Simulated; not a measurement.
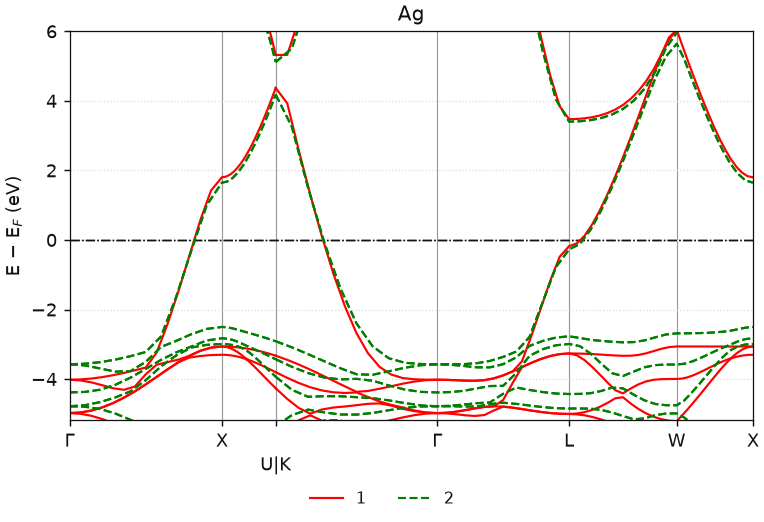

Band structures of Ag, space group Fm-3m (No. 225), 1 atom in the cell, by two methods on the same cell. Each is counted from its own Fermi level.

**Which curve is which? The methods: r2SCAN, PBE+SOC.**

1 is r2SCAN; 2 is PBE+SOC. r2SCAN gives a metal and PBE+SOC gives a metal. Spin-orbit coupling splits levels that are degenerate without it.

Settings. r2SCAN: DFT r2SCAN, scalar-relativistic, plane waves, PAW, no spin polarisation, 18×18×18 k mesh, 500 eV cutoff, Gaussian smearing of 0.1 eV. PBE+SOC: DFT PBE, spin-orbit coupling, plane waves, PAW, 18×18×18 k mesh, 420 eV cutoff.

Of two timed runs behind this, the shorter took 20 s of wall time and the longer 21 s, on one thread of Intel Xeon Platinum 8259CL (Skylake/Cascade Lake). The hosts were shared, so the times are rough. The program was a development build.
